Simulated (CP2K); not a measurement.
**A series of single points on MgO**

System: MgO (Fm-3m, 2 atoms in the cell).
Method: Kohn-Sham DFT of a periodic cell, PBEsol, GTH-PBE with UZH-TZVP basis, no spin polarisation (CP2K 2026.2).

The 6 runs differ only in the geometry, by an even scaling of the cell at fixed fractional positions. The structure derives from a Materials Project entry.

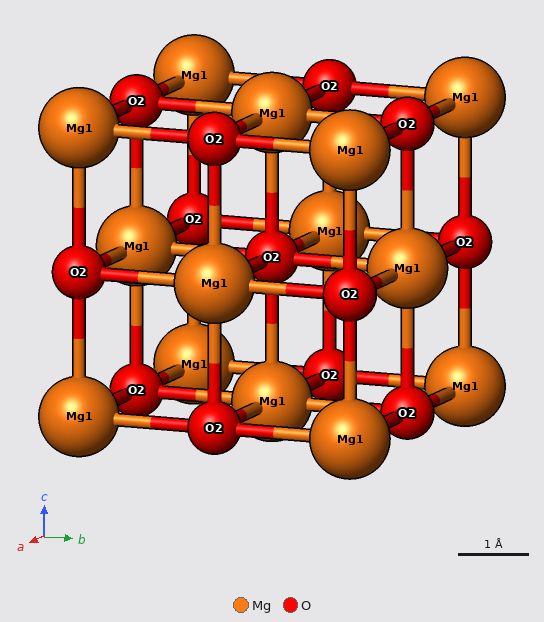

Figure 1. The structure of run 4 (ball-and-stick view of the cell 4 times as large as that of the calculation, set on its symmetry axes, seen slightly off an axis; atoms are numbered from 1 in the order of the input).

### Input of run 4
```
&GLOBAL
  PROJECT mgo_eos
  RUN_TYPE ENERGY_FORCE
  PRINT_LEVEL LOW
&END GLOBAL
&FORCE_EVAL
  METHOD QS
  STRESS_TENSOR ANALYTICAL
  &DFT
    BASIS_SET_FILE_NAME BASIS_MOLOPT_UZH
    POTENTIAL_FILE_NAME POTENTIAL_UZH
    WFN_RESTART_FILE_NAME previous-RESTART.kp
    &MGRID
      CUTOFF 1400
      REL_CUTOFF 60
      NGRIDS 5
    &END MGRID
    &QS
      METHOD GPW
      EPS_DEFAULT 1.0E-10
    &END QS
    &KPOINTS
      SCHEME MONKHORST-PACK 11 11 11
      GAMMA_CENTERED T
      SYMMETRY T
      SYMMETRY_BACKEND SPGLIB
    &END KPOINTS
    &SCF
      SCF_GUESS RESTART
      EPS_SCF 1.0E-6
      MAX_SCF 100
      ADDED_MOS 10
      CHOLESKY OFF
      EPS_EIGVAL 1.0E-7
      &DIAGONALIZATION ON
        ALGORITHM STANDARD
      &END DIAGONALIZATION
      &MIXING ON
        METHOD BROYDEN_MIXING
        ALPHA 0.4
        BETA 1.5
        NBUFFER 8
      &END MIXING
      &SMEAR ON
        METHOD FERMI_DIRAC
        ELECTRONIC_TEMPERATURE [K] 580.226
      &END SMEAR
    &END SCF
    &XC
      &XC_FUNCTIONAL
        &GGA_X_PBE_SOL
        &END GGA_X_PBE_SOL
        &GGA_C_PBE_SOL
        &END GGA_C_PBE_SOL
      &END XC_FUNCTIONAL
    &END XC
    &PRINT
      &KPOINTS ON
      &END KPOINTS
      &MULLIKEN ON
      &END MULLIKEN
      &MO ON
        ENERGIES T
        OCCUPATION_NUMBERS T
        &EACH
          QS_SCF 0
        &END EACH
        ADD_LAST NUMERIC
      &END MO
    &END PRINT
  &END DFT
  &SUBSYS
    &CELL
      A 2.9852481691 0.0000000000 0.0000000000
      B 1.4926240845 2.5853007510 0.0000000000
      C 1.4926240845 0.8617669170 2.4374449232
      PERIODIC XYZ
    &END CELL
    &COORD
      SCALED
      Mg  0.0000000000 0.0000000000 0.0000000000
      O   0.5000000000 0.5000000000 0.5000000000
    &END COORD
    &KIND Mg
      BASIS_SET TZVP-MOLOPT-PBE-GTH-q10
      POTENTIAL GTH-PBE-q10
    &END KIND
    &KIND O
      BASIS_SET TZVP-MOLOPT-PBE-GTH-q6
      POTENTIAL GTH-PBE-q6
    &END KIND
    &PRINT
      &ATOMIC_COORDINATES ON
      &END ATOMIC_COORDINATES
      &CELL ON
      &END CELL
      &SYMMETRY ON
      &END SYMMETRY
    &END PRINT
  &END SUBSYS
  &PRINT
    &FORCES ON
    &END FORCES
    &STRESS_TENSOR ON
    &END STRESS_TENSOR
  &END PRINT
&END FORCE_EVAL
```

Command:
```bash
OMP_NUM_THREADS=1 cp2k.psmp -i mgo_eos.inp -o mgo_eos.out
```

Run 5 differs from it as follows:
```diff
-      A 2.9852481691 0.0000000000 0.0000000000
-      B 1.4926240845 2.5853007510 0.0000000000
-      C 1.4926240845 0.8617669170 2.4374449232
+      A 3.0046334406 0.0000000000 0.0000000000
+      B 1.5023167203 2.6020888886 0.0000000000
+      C 1.5023167203 0.8673629629 2.4532729312
```

### Results, with one run withheld

| run | volume per atom (Å³) | free energy per atom, from the lowest run given (meV) | pressure (GPa) | gap on the mesh (eV) |
| --- | --- | --- | --- | --- |
| 1 | 8.668 | 52.33 | 19.87 | 5.30 |
| 2 | 8.853 | 32.20 | 15.17 | 5.08 |
| 3 | 9.037 | 17.23 | 10.91 | 4.87 |
| 4 | 9.406 | 0.90 | 3.52 | 4.49 |
| 5 | 9.590 | ? | ? | ? |
| 6 | 9.775 | 0.00 | −2.53 | 4.13 |

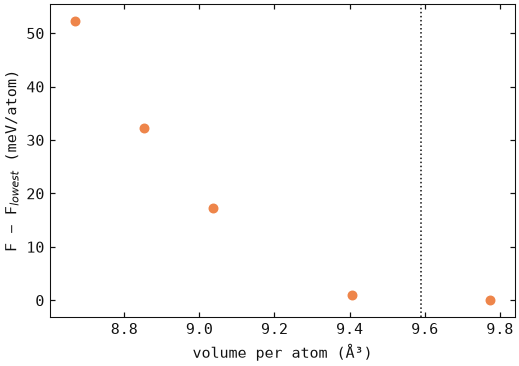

Figure 2. Free energy per atom of the runs given; the dotted line marks run 5.

Estimate the energy of run 5 from the others.

A cubic polynomial in V^(−2/3) (the Birch–Murnaghan form), fitted to the 5 runs given, misses them by at most 0.02 meV per atom. With x = V^(−2/3) − 0.22886 Å⁻², it reads F = 11.301 + 3302.5 x + 2.1552e+05 x² − 44824 x³ (meV per atom). At run 5 it gives −1.31 meV per atom, and the run itself gives −1.29. The slope of the fit gives a pressure −dF/dV of 0.35 GPa there, and the run prints 0.34 GPa. The fit has its minimum at 9.611 Å³ per atom, where V d²F/dV² gives 157 GPa: the bulk modulus at this level, since symmetry fixes the shape and the positions. The gap on the mesh goes, without turning, from 5.30 eV in run 1 to 4.13 eV in run 6; run 5 has 4.31 eV. These are gaps of this functional on this mesh, which can miss the band edges; they aren't the measured gap.

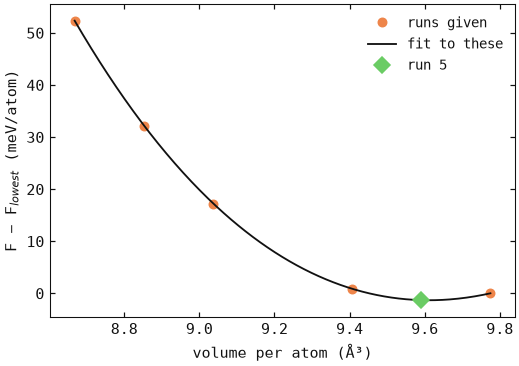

Figure 3. The fit and the withheld run.

### Some lines of the output (run 5)
```
[...]
 MO| Band gap:            0.302585 a.u.          8.233754 eV
 MO| Band gap:            0.320781 a.u.          8.728907 eV
 MO| Band gap:            0.362750 a.u.          9.870925 eV
 MO| Band gap:            0.395070 a.u.         10.750406 eV
 MO| Band gap:            0.400026 a.u.         10.885255 eV
 MO| Band gap:            0.398859 a.u.         10.853515 eV
 MO| Band gap:            0.408337 a.u.         11.111425 eV
 MO| Band gap:            0.426699 a.u.         11.611077 eV
 MO| Band gap:            0.423049 a.u.         11.511756 eV
 MO| Band gap:            0.370887 a.u.         10.092358 eV
 MO| Band gap:            0.322247 a.u.          8.768800 eV
 MO| Band gap:            0.313704 a.u.          8.536312 eV
 MO| Band gap:            0.339232 a.u.          9.230968 eV
 MO| Band gap:            0.373145 a.u.         10.153785 eV
```

Time and hardware: 6 timed runs behind this (PBEsol single point; inputs of 2 atoms) needed 44 to 58 s of wall time each (median 49 s), on one thread of Arm Neoverse V1. The hosts were shared with other jobs.
